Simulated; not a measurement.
Given this structure:

```
CELL_PARAMETERS angstrom
1.91497 -1.91497 0.00000
1.91497 0.00000 -1.91497
11.12396 11.12396 11.12396
ATOMIC_POSITIONS crystal
Rh 0.66667 0.66667 0.21309
Rh 0.00000 0.00000 0.78691
Rh 0.33333 0.33333 0.32785
Rh 0.66667 0.66667 0.55738
Rh 0.00000 0.00000 0.44262
Rh 0.33333 0.33333 0.67215
```

> Before looking at a picture, describe the arrangement of atoms.

The element is rhodium. The cell holds six atoms. Rh takes three kinds of site: two a cell with nine Rh at 2.71 Å; two a cell with twelve Rh in a cuboctahedral arrangement at 2.71 Å; two a cell with twelve Rh in a cuboctahedral arrangement at 2.71 Å. The contacts within bonding distance build Rh layers parallel to (001).

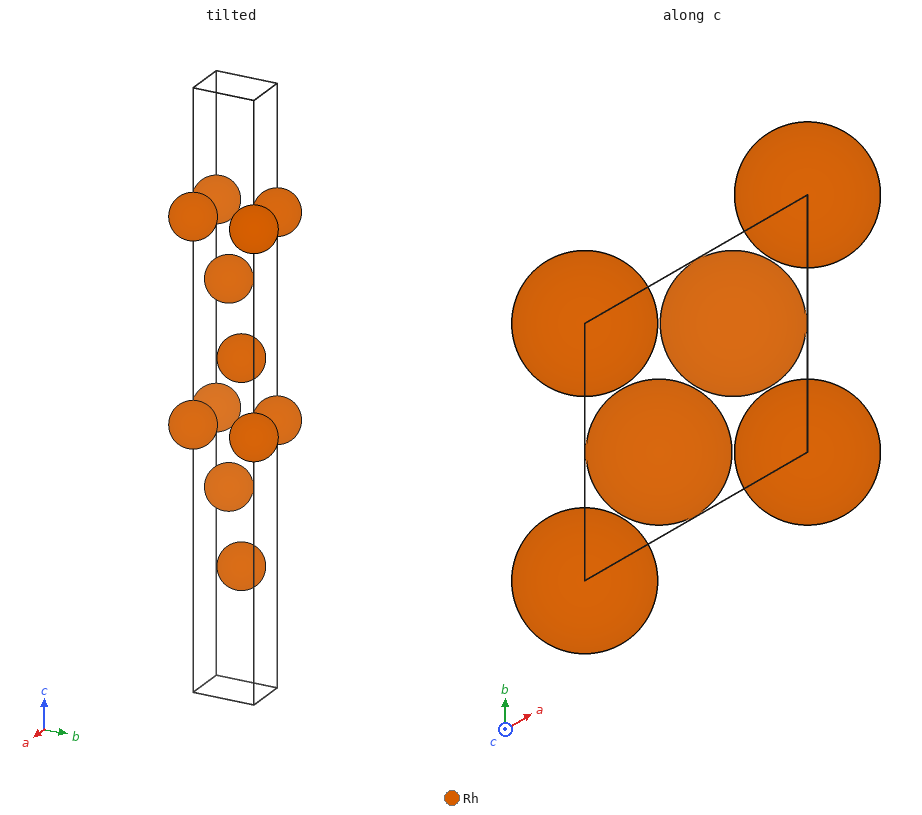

The structure above is drawn in spheres-only style and viewed slightly off an axis and along the c axis. The simulation cell is drawn as a box.

The cell started as a structure as deposited in the Crystallography Open Database. The crystal was then opened or pressed together across a cut. It went into a calculation with the program.

The PBE single point behind this (6 atoms in its input) took 53 s (wall time) on 2 threads of virtual AMD Turin (Zen 5), with a peak memory of 1.5 GiB. Command: `dft run input.yaml --threads 2 --pin off --max-ram 5120MiB --backend cpu --events-out ev --progress --plain --runs-dir out`. The host was shared with other jobs. The program was a development build.
